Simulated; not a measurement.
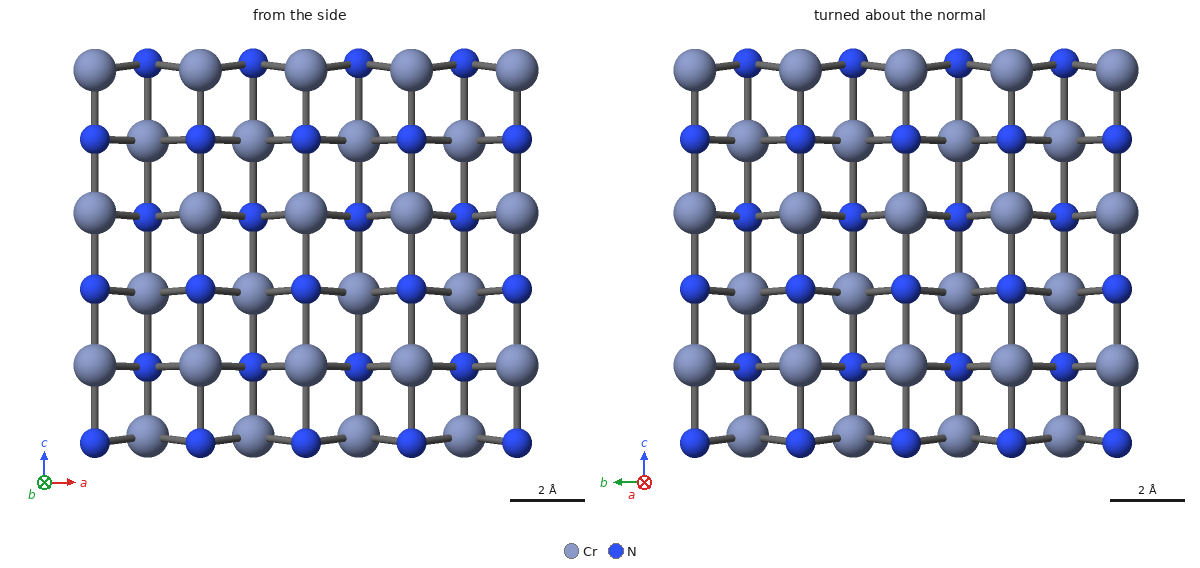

A ball-and-stick picture of a periodic slab, seen from the side and turned about the normal. The surface normal points up in side views; the vacuum is left out. 4×4 cells are drawn in the plane, with atoms at the edges repeated.

The cell holds 6 Cr, 6 N. The slab was cut from bulk CrN (Fm-3m).

Q: Give the termination of both faces.

A: The top face ends in Cr and N, the bottom face in Cr and N. The two faces are alike.

Q: Estimate the thickness.

A: About 10 Å from the lowest to the highest atom.

Q: What layers make up the slab, from top to bottom?

A: Six planes: CrN / CrN / CrN / CrN / CrN / CrN.

Q: Index the surface.

A: (1 0 0).

Electronic-structure method: unnamed code, DFT PBEsol, scalar-relativistic, plane waves, PAW. Parameters: a kinetic-energy cutoff of 420 eV, 12×12×1 k-mesh, Gaussian smearing of 0.1 eV, collinear spins.

Q: How large is the work function at the top and at the bottom?

A: 4.07 eV on both faces.

Origin of the cell: a structure based on an entry of the Crystallography Open Database, from which, or from its relaxed cell, a slab was cut. The atoms were relaxed in a fixed cell with the program, DFT PBEsol, scalar-relativistic, plane waves, PAW.

Run time: the PBEsol relaxation behind this (12 atoms in its input) took 5.1 min (wall time) on one thread (processor not recorded). The program was a development build.
